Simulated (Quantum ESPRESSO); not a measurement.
# Geometry relaxation of ZrB2 (part 2 of 2)

Continued. System: ZrB2 (P6/mmm, 3 atoms in the cell). Method: Kohn-Sham DFT of a periodic cell, PBEsol, GBRV 1.5 PBEsol, no spin polarisation (Quantum ESPRESSO 7.5); cutoff 612.26 eV, 10×10×8 k-mesh, fermi-dirac of 0.05 eV. The structure derives from an entry of the Crystallography Open Database.

Geometry of the input (Å; fractional positions):
```
3.1700  0.0000  0.0000
-1.5850  2.7453  0.0000
0.0000  0.0000  3.5330
Zr 0.0000  0.0000  0.0000
B  0.6667  0.3333  0.5000
B  0.3333  0.6667  0.5000
```

**The program's output, continued**
```
   -32.6832 -10.9396 -10.7269 -10.4605   4.0562  11.3084  12.2670  13.0995
    14.1624  17.5616  17.9257  20.0092  20.3149  21.4104  23.0385

          k = 0.0000 0.2309 0.2243 (  1061 PWs)   bands (ev):

   -32.6764 -11.0635 -10.7120 -10.4497   4.5344  10.8670  11.8716  12.9769
    14.6846  17.0296  17.4263  20.1117  20.1851  21.9892  23.2954

          k = 0.0000 0.2309 0.3365 (  1063 PWs)   bands (ev):

   -32.6697 -11.1832 -10.6977 -10.4389   5.0723  10.1984  11.8632  12.8159
    14.7701  17.2939  17.4643  19.0950  19.5376  23.2361  23.6707

          k = 0.0000 0.2309-0.4486 (  1066 PWs)   bands (ev):

   -32.6669 -11.2317 -10.6919 -10.4344   5.3226   9.9029  11.8806  12.7405
    14.6967  17.6576  18.0705  18.2029  19.0852  23.3787  24.1870

          k = 0.0000 0.3464 0.0000 (  1067 PWs)   bands (ev):

   -32.6495 -11.0258 -10.8320 -10.5317   4.7335   9.9258  12.3191  12.9929
    13.6552  18.2654  18.4252  19.0418  19.5617  22.1321  23.5965

          k = 0.0000 0.3464 0.1122 (  1057 PWs)   bands (ev):

   -32.6468 -11.0190 -10.8799 -10.5267   4.8660   9.8320  12.2885  12.8061
    13.7144  17.7503  18.2989  19.6352  20.0905  22.4331  23.2740

          k = 0.0000 0.3464 0.2243 (  1062 PWs)   bands (ev):

   -32.6403 -11.0144 -10.9815 -10.5146   5.1689   9.7388  12.0635  12.3950
    13.8098  17.3247  18.3660  20.8118  20.9389  21.4615  24.0895

          k = 0.0000 0.3464 0.3365 (  1060 PWs)   bands (ev):

   -32.6337 -11.1106 -10.9792 -10.5024   5.4336   9.9525  11.4771  12.0292
    13.8428  17.7431  18.6859  20.1447  20.9079  22.5294  24.5238

          k = 0.0000 0.3464-0.4486 (  1058 PWs)   bands (ev):

   -32.6309 -11.1555 -10.9724 -10.4973   5.5271  10.3671  10.8927  11.8884
    13.8494  18.8105  18.8371  18.9097  20.7443  23.6054  24.2793

          k = 0.0000 0.4619 0.0000 (  1053 PWs)   bands (ev):

   -32.6198 -11.2525 -10.7874 -10.5850   5.8150   8.4976  12.0077  12.8311
    13.2716  18.1771  18.3225  19.6671  20.3283  22.1604  25.0654

          k = 0.0000 0.4619 0.1122 (  1059 PWs)   bands (ev):

   -32.6172 -11.2437 -10.8333 -10.5795   5.8856   8.3967  12.2586  12.5505
    13.2562  17.7668  18.5926  20.1806  20.4806  22.7733  23.7551

          k = 0.0000 0.4619 0.2243 (  1058 PWs)   bands (ev):

   -32.6107 -11.2222 -10.9423 -10.5663   5.9424   8.4362  11.9920  12.5570
    13.1879  17.4420  19.4351  20.9488  21.0360  22.4813  23.9053

          k = 0.0000 0.4619 0.3365 (  1059 PWs)   bands (ev):

   -32.6043 -11.2004 -11.0489 -10.5531   5.8476   8.8969  11.5365  11.9979
    13.4971  18.0808  20.0932  21.0149  21.5929  22.0105  24.3143

          k = 0.0000 0.4619-0.4486 (  1058 PWs)   bands (ev):

   -32.6016 -11.1909 -11.0927 -10.5476   5.7783   9.2704  11.3681  11.5353
    13.6640  19.3422  19.5169  20.3313  21.9004  22.5893  24.0623

          k = 0.0000-0.5774 0.0000 (  1050 PWs)   bands (ev):

   -32.6084 -11.3370 -10.7702 -10.6051   6.8483   7.3488  11.8999  12.7631
    13.0878  18.0527  18.0871  20.7366  20.8131  22.2895  23.5224

          k = 0.0000-0.5774 0.1122 (  1058 PWs)   bands (ev):

   -32.6058 -11.3277 -10.8151 -10.5995   7.0686   7.0749  12.2441  12.4526
    13.0719  17.5796  18.6512  20.7871  21.4487  22.2641  23.6029

          k = 0.0000-0.5774 0.2243 (  1056 PWs)   bands (ev):

   -32.5994 -11.3050 -10.9218 -10.5860   6.5285   7.6622  11.8507  12.7873
    12.9593  17.3301  19.9776  20.9146  22.1033  22.1915  23.7427

          k = 0.0000-0.5774 0.3365 (  1052 PWs)   bands (ev):

   -32.5930 -11.2822 -11.0260 -10.5723   6.0806   8.4186  11.3698  12.0968
    13.5745  18.1277  21.0515  21.4144  21.4814  22.1054  23.7976

          k = 0.0000-0.5774-0.4486 (  1072 PWs)   bands (ev):

   -32.5904 -11.2726 -11.0684 -10.5666   5.9142   8.8430  11.1935  11.6541
    13.8096  19.5277  19.8903  21.1113  22.0663  22.2965  23.8470

          k = 0.1000 0.1732 0.0000 (  1071 PWs)   bands (ev):

   -32.6950 -10.9001 -10.6513 -10.4556   3.6860  11.7970  12.9256  12.9596
    13.7597  18.2087  18.5932  19.0331  20.1330  22.2992  22.4599

          k = 0.1000 0.1732 0.1122 (  1063 PWs)   bands (ev):

   -32.6922 -10.9538 -10.6452 -10.4512   3.8834  11.8721  12.0927  12.9815
    14.5064  16.9773  18.6361  19.5811  20.4980  21.9573  22.3420

          k = 0.1000 0.1732 0.2243 (  1054 PWs)   bands (ev):

   -32.6854 -11.0796 -10.6315 -10.4406   4.3973  10.9720  12.0657  12.9928
    15.5549  15.8785  18.1164  19.2124  20.2427  22.6694  22.9937

          k = 0.1000 0.1732 0.3365 (  1063 PWs)   bands (ev):

   -32.6786 -11.2012 -10.6184 -10.4300   4.9942  10.0475  12.2790  12.9695
    15.2096  16.6575  17.9166  18.4253  19.2490  22.9101  23.8324

          k = 0.1000 0.1732-0.4486 (  1070 PWs)   bands (ev):

   -32.6758 -11.2505 -10.6130 -10.4257   5.2832   9.6602  12.3734  12.9483
    14.9932  17.3537  18.0974  18.1036  18.3762  22.9609  24.1079

          k = 0.1000 0.2887 0.0000 (  1059 PWs)   bands (ev):

   -32.6622 -10.9031 -10.8510 -10.5339   4.4033  10.6083  12.4642  12.5134
    14.2811  17.5666  17.7184  19.5935  20.6097  22.5647  22.6266

          k = 0.1000 0.2887 0.1122 (  1060 PWs)   bands (ev):

   -32.6594 -10.9115 -10.8856 -10.5290   4.5559  10.5876  11.9643  12.6347
    14.5954  16.4209  19.0385  19.5751  20.6760  22.0107  23.0456

          k = 0.1000 0.2887 0.2243 (  1057 PWs)   bands (ev):

   -32.6528 -11.0218 -10.8766 -10.5169   4.9272  10.5166  11.4446  12.4826
    14.6136  16.3473  18.8549  20.1325  21.2818  21.6526  23.5338

          k = 0.1000 0.2887 0.3365 (  1064 PWs)   bands (ev):

   -32.6462 -11.1356 -10.8609 -10.5049   5.3006  10.4939  11.0937  12.2071
    14.2080  17.3340  18.6976  19.5411  20.5997  23.1489  24.2417

          k = 0.1000 0.2887-0.4486 (  1064 PWs)   bands (ev):

   -32.6434 -11.1820 -10.8543 -10.4998   5.4547  10.5929  10.8727  12.0659
    14.0514  18.1932  18.8420  18.9198  19.9627  24.0898  24.2841

          k = 0.1000 0.4041 0.0000 (  1059 PWs)   bands (ev):

   -32.6290 -11.1444 -10.8013 -10.6120   5.3811   9.2663  11.9629  12.2031
    14.3807  16.8650  18.0421  20.3369  20.6489  22.5417  24.0595

          k = 0.1000 0.4041 0.1122 (  1058 PWs)   bands (ev):

   -32.6264 -11.1363 -10.8479 -10.6064   5.4711   9.1832  11.7359  12.4341
    14.1331  16.8130  18.9005  19.7740  20.9614  23.1945  23.3463

          k = 0.1000 0.4041 0.2243 (  1057 PWs)   bands (ev):

   -32.6199 -11.1167 -10.9583 -10.5929   5.6355   9.1425  11.4795  12.4772
    13.7104  17.2293  19.4373  20.4036  21.3285  22.2363  24.1962

          k = 0.1000 0.4041 0.3365 (  1057 PWs)   bands (ev):

   -32.6134 -11.0980 -11.0651 -10.5794   5.7112   9.3663  11.3154  12.0372
    13.5464  18.0932  19.6615  20.5671  21.6358  22.3019  24.4646

          k = 0.1000 0.4041-0.4486 (  1056 PWs)   bands (ev):

   -32.6107 -11.1123 -11.0865 -10.5738   5.7161   9.5638  11.4586  11.5139
    13.5355  19.0237  19.6096  19.9655  21.4281  23.2448  24.1895

          k = 0.1000 0.5196 0.0000 (  1053 PWs)   bands (ev):

   -32.6084 -11.2891 -10.7703 -10.6597   6.5398   7.9114  11.6644  12.0501
    14.2226  16.3541  19.3391  20.1107  20.8559  23.0877  24.3759

          k = 0.1000 0.5196 0.1122 (  1048 PWs)   bands (ev):

   -32.6058 -11.2800 -10.8152 -10.6537   6.5733   7.8249  11.5808  12.3499
    13.7307  16.9553  19.4937  19.7485  21.4210  23.2197  24.1067

          k = 0.1000 0.5196 0.2243 (  1056 PWs)   bands (ev):

   -32.5994 -11.2578 -10.9218 -10.6394   6.4170   7.9912  11.3593  12.7902
    13.1483  17.7024  19.8525  20.3164  21.8730  22.8255  24.2497

          k = 0.1000 0.5196 0.3365 (  1059 PWs)   bands (ev):

   -32.5931 -11.2355 -11.0261 -10.6250   6.1091   8.4784  11.1550  12.2558
    13.4790  18.5114  20.5973  21.1073  21.8917  22.2916  24.0090

          k = 0.1000 0.5196-0.4486 (  1058 PWs)   bands (ev):

   -32.5904 -11.2261 -11.0686 -10.6190   5.9744   8.7418  11.1514  11.8650
    13.6504  19.5222  20.2201  21.0356  22.1344  22.4380  23.7532

          k = 0.2000 0.3464 0.0000 (  1060 PWs)   bands (ev):

   -32.6326 -11.0712 -10.8066 -10.6564   5.2380   9.8060  11.3392  12.3486
    15.2371  16.3195  16.9449  20.8444  22.2231  22.5522  23.1531

          k = 0.2000 0.3464 0.1122 (  1053 PWs)   bands (ev):

   -32.6299 -11.0637 -10.8533 -10.6506   5.3342   9.7936  11.0510  12.4938
    15.1514  15.6588  18.4459  20.6707  21.7858  22.0596  24.0007

          k = 0.2000 0.3464 0.2243 (  1056 PWs)   bands (ev):

   -32.6234 -11.0465 -10.9631 -10.6365   5.5318   9.7512  10.7880  12.4870
    14.1561  16.6972  20.1249  20.1958  21.5298  21.8976  24.1226

          k = 0.2000 0.3464 0.3365 (  1060 PWs)   bands (ev):

   -32.6169 -11.0774 -11.0218 -10.6224   5.6706   9.6899  10.9664  12.1217
    13.6040  17.9657  19.9712  20.1595  21.7158  22.8616  23.8016

          k = 0.2000 0.3464-0.4486 (  1050 PWs)   bands (ev):

   -32.6142 -11.1198 -11.0158 -10.6166   5.7088   9.6586  11.4529  11.5760
    13.4352  18.7851  19.9677  19.9697  21.0449  24.1706  24.2233

          k = 0.2000 0.4619 0.0000 (  1047 PWs)   bands (ev):

   -32.6085 -11.1863 -10.7729 -10.7704   6.3093   8.7870  10.5284  12.3638
    15.2332  15.6386  17.4434  20.9255  22.2537  24.0378  24.1966

          k = 0.2000 0.4619 0.1122 (  1050 PWs)   bands (ev):

   -32.6058 -11.1778 -10.8153 -10.7663   6.3306   8.7181  10.4626  12.5438
    14.2994  16.5851  18.1575  20.6980  22.1025  23.4763  24.8689

          k = 0.2000 0.4619 0.2243 (  1054 PWs)   bands (ev):

   -32.5995 -11.1570 -10.9218 -10.7505   6.2928   8.6322  10.4922  12.7547
    13.5460  17.6831  19.7717  20.3754  21.9356  22.8311  25.2295

          k = 0.2000 0.4619 0.3365 (  1059 PWs)   bands (ev):

   -32.5931 -11.1359 -11.0260 -10.7346   6.1564   8.5900  10.8115  12.5918
    13.2735  18.8128  20.5451  20.9058  22.2374  22.4764  24.3545

          k = 0.2000 0.4619-0.4486 (  1060 PWs)   bands (ev):

   -32.5904 -11.1267 -11.0689 -10.7280   6.0815   8.5668  11.0915  12.3652
    13.2355  19.4255  20.7410  21.0419  22.0404  23.4024  23.6675

          k = 0.2000 0.5774 0.0000 (  1036 PWs)   bands (ev):

   -32.5992 -11.2261 -10.8208 -10.7566   7.4739   7.6057  10.2797  12.4244
    14.7975  15.5558  18.5285  19.9488  22.1867  25.1453  25.2303

          k = 0.2000 0.5774 0.1122 (  1042 PWs)   bands (ev):

   -32.5966 -11.2173 -10.8145 -10.8001   7.3767   7.6078  10.2943  12.6285
    13.9233  16.7704  18.8168  19.9754  22.0013  24.4221  25.4319

          k = 0.2000 0.5774 0.2243 (  1056 PWs)   bands (ev):

   -32.5903 -11.1958 -10.9054 -10.7973   6.8987   7.8729  10.4121  13.0325
    13.1607  18.3164  19.6185  20.1924  21.8804  23.5711  25.3886

          k = 0.2000 0.5774 0.3365 (  1057 PWs)   bands (ev):

   -32.5840 -11.1741 -11.0076 -10.7807   6.4919   8.0236  10.7346  12.6801
    13.3505  19.2999  20.7105  21.0076  22.1297  22.7652  23.8219

          k = 0.2000 0.5774-0.4486 (  1066 PWs)   bands (ev):

   -32.5813 -11.1650 -11.0493 -10.7739   6.3384   8.0485  10.9736  12.4609
    13.4643  19.7257  21.2086  21.5885  22.0718  23.1492  23.1700

          k = 0.3000 0.5196 0.0000 (  1038 PWs)   bands (ev):

   -32.5957 -11.1333 -10.9530 -10.7514   7.4346   8.3991   9.2683  12.8569
    13.9608  17.0033  17.2096  19.5254  23.8503  24.3861  26.8686

          k = 0.3000 0.5196 0.1122 (  1042 PWs)   bands (ev):

   -32.5931 -11.1249 -10.9455 -10.7950   7.3502   8.2769   9.4024  12.9201
    13.6816  17.6171  17.7333  19.6454  23.4775  23.9275  26.5540

          k = 0.3000 0.5196 0.2243 (  1053 PWs)   bands (ev):

   -32.5868 -11.1045 -10.9272 -10.8988   7.0743   7.9889   9.8996  13.0340
    13.3005  18.6313  19.3239  20.0048  22.8098  23.2065  24.8745

          k = 0.3000 0.5196 0.3365 (  1059 PWs)   bands (ev):

   -32.5805 -11.0839 -11.0004 -10.9088   6.7709   7.7120  10.5766  13.0948
    13.0958  19.5581  20.7789  20.9968  22.4497  22.7054  23.3763

          k = 0.3000 0.5196-0.4486 (  1064 PWs)   bands (ev):

   -32.5779 -11.0752 -11.0419 -10.9012   6.6463   7.6008  10.9133  13.0386
    13.0963  19.8040  21.5423  21.9006  22.0598  22.7548  22.8911

     the Fermi energy is    15.6963 ev

!    total energy              =    -112.08407388 Ry
     estimated scf accuracy    <          5.9E-12 Ry
     smearing contrib. (-TS)   =      -0.00020637 Ry
     internal energy E=F+TS    =    -112.08386751 Ry

     The total energy is F=E-TS. E is the sum of the following terms:
     one-electron contribution =      -4.02449058 Ry
     hartree contribution      =      12.29417192 Ry
     xc contribution           =     -23.76276088 Ry
     ewald contribution        =     -96.59078797 Ry

     convergence has been achieved in   9 iterations

     negative rho (up, down):  6.169E-02 0.000E+00

     Forces acting on atoms (cartesian axes, Ry/au):

     atom    1 type  1   force =     0.00000000    0.00000000    0.00000000
     atom    2 type  2   force =     0.00000000    0.00000000    0.00000000
     atom    3 type  2   force =     0.00000000    0.00000000   -0.00000000

     Total force =     0.000000     Total SCF correction =     0.000000

     Computing stress (Cartesian axis) and pressure

     negative rho (up, down):  6.169E-02 0.000E+00
          total   stress  (Ry/bohr**3)                   (kbar)     P=      -40.36
  -0.00027007  -0.00000000   0.00000000          -39.73       -0.00        0.00
  -0.00000000  -0.00027007   0.00000000           -0.00      -39.73        0.00
  -0.00000000  -0.00000000  -0.00028293           -0.00       -0.00      -41.62

     BFGS Geometry Optimization
     Energy error            =      1.7E-52 Ry
     Gradient error          =      9.9E-27 Ry/Bohr

     bfgs converged in   1 scf cycles and   0 bfgs steps
     (criteria: energy <  1.0E-05 Ry, force <  4.0E-04 Ry/Bohr)

     End of BFGS Geometry Optimization

     Final energy             =    -112.0840738785 Ry
Begin final coordinates

ATOMIC_POSITIONS (crystal)
Zr               0.0000000000        0.0000000000        0.0000000000
B                0.6666666667        0.3333333333        0.5000000000
B                0.3333333333        0.6666666667        0.5000000000
End final coordinates

=------------------------------------------------------------------------------=
   JOB DONE.
=------------------------------------------------------------------------------=
```

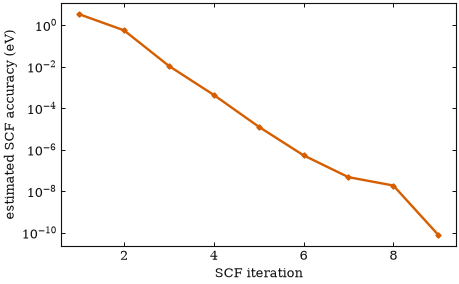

Fig. 1: Convergence of the self-consistent field: estimated SCF accuracy against the iteration. The field takes 9 iterations in all.

**Results in brief**

- outcome: converged
- space group (tolerance 0.01 Å): P6/mmm (191)
- electrons treated: 18
- free energy: −1524.9815 eV
- Fermi energy: 15.696 eV
- gap on the k-point mesh: none (metallic)
- pressure: −4.04 GPa
- final volume: 30.75 Å³
- largest force (length of the vector): under 0.001 eV/Å
- wall time: 8.5 s (CPU time 17 s)
- peak memory: 0.2 GiB

**Remarks**

Notes on the run: negative rho.

Hardware: 2 MPI ranks of Arm Neoverse V1. The host was shared with other jobs.
